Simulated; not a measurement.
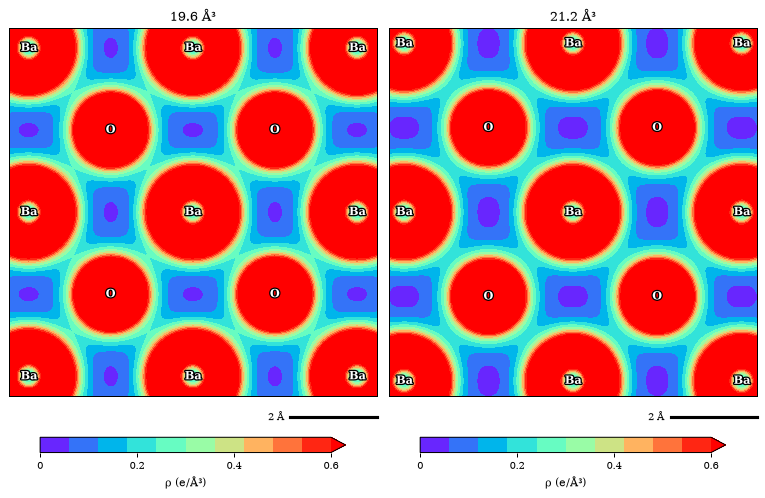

BaO. The valence pseudo-density of cells scaled evenly to different volumes (given per atom above each panel), on the (101) plane of each (indices in the axes of the cell below), at one length scale and on one colour scale.

These are results of Kohn-Sham DFT of a periodic cell, PBE0, built-in PAW, not measurements.

The density is the valence pseudo-density of a PAW calculation; it isn't the true density close to the nuclei.

The largest cell:

```yaml
crystal:
  lattice:
    - [0.00000, 2.76821, 2.76821]
    - [2.76821, 0.00000, 2.76821]
    - [2.76821, 2.76821, 0.00000]
  atoms:
    - { symbol: Ba, position: [0.00000, 0.00000, 0.00000] }
    - { symbol: O, position: [0.50000, 0.50000, 0.50000] }
```

| volume (Å³/atom) | Ba–O contact in the plane (Å) | ρ at its midpoint (e/Å³) | pressure (GPa) | gap on the mesh (eV) | 
| --- | --- | --- | --- | --- |
| 19.55 | 2.694 | 0.264 | 7.1 | 3.72 | 
| 19.97 | 2.713 | ? | ? | ? | 
| 21.21 | 2.768 | 0.227 | −0.2 | 4.04 | 

Estimate the missing row, and compare with the calculation.

Over the known rows ln ρ falls by 2.04 per Å of Ba–O distance (the line through the two), which gives 0.254 e/Å³ at 2.713 Å; the calculation gives 0.254 e/Å³. For the pressure, a straight line in volume between the neighbouring rows gives 5.3 GPa; the calculation gives 5.0. For the gap on the mesh, a straight line in volume between the neighbouring rows gives 3.80 eV; the calculation gives 3.81.

Run times: 3 timed runs behind this (PBE0 single point; inputs of 2 atoms) took 16 to 17 s of wall time each, on one NVIDIA H100 GPU, with 2 threads of AMD EPYC 7R13 (Zen 3). The hosts were shared with other jobs. The program was a development build.
